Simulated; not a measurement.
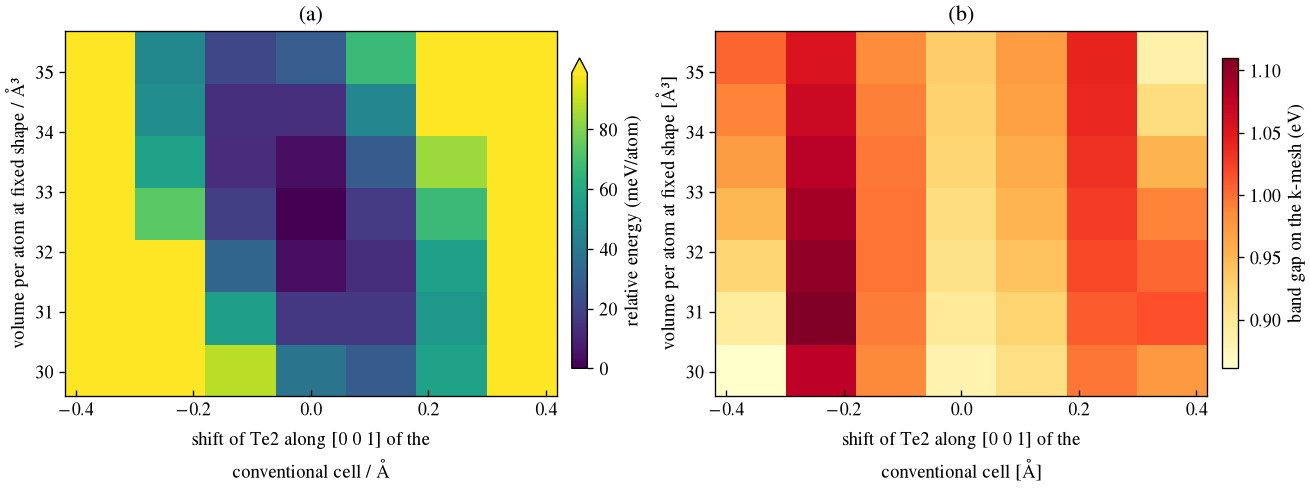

BiTeBr (P3m1, No. 156; 3 atoms in the cell). The energy is mapped over a free internal coordinate and the cell. The first coordinate is: shift of Te2 along [0 0 1] of the conventional cell, Cartesian (0 0 1), its symmetry partners moved as symmetry demands (measured in the relaxed cell); the second: volume per atom at fixed shape. Nothing is relaxed (all other coordinates fixed). The scan uses a 7 × 7 grid. Points are written as (first, second). All energies are given in meV/atom relative to the lowest grid point. Method: DFT LDA, scalar-relativistic, plane waves, PAW. Settings: cutoff 420 eV, k-mesh 9×9×4 in the order of the run's cell vectors, gaussian smearing 0.05 eV, no spin polarisation.

Panel (a) is the energy and panel (b) the computed band gap on the k-mesh on the same grid.

In the figure: one coloured cell a grid point, one colour for all values above the top of the scale.

### How does the band gap on the k-mesh vary over the map, and what is it at the lowest grid point?

It runs from 0.86 eV at (−0.36 Å, 30.03 Å³) to 1.11 eV at (−0.24 Å, 30.90 Å³). At the lowest grid point, (0.00 Å, 32.64 Å³), it is 0.92 eV.

The run behind this (3 atoms in its input) took 5.4 min on one thread of AMD EPYC 7R13 (Zen 3). Command: `dft run input.yaml --threads 1 --pin off --max-ram 2048MiB --backend cpu --events-out ev --progress --plain --runs-dir out`. The host was shared, and the program was a development build.
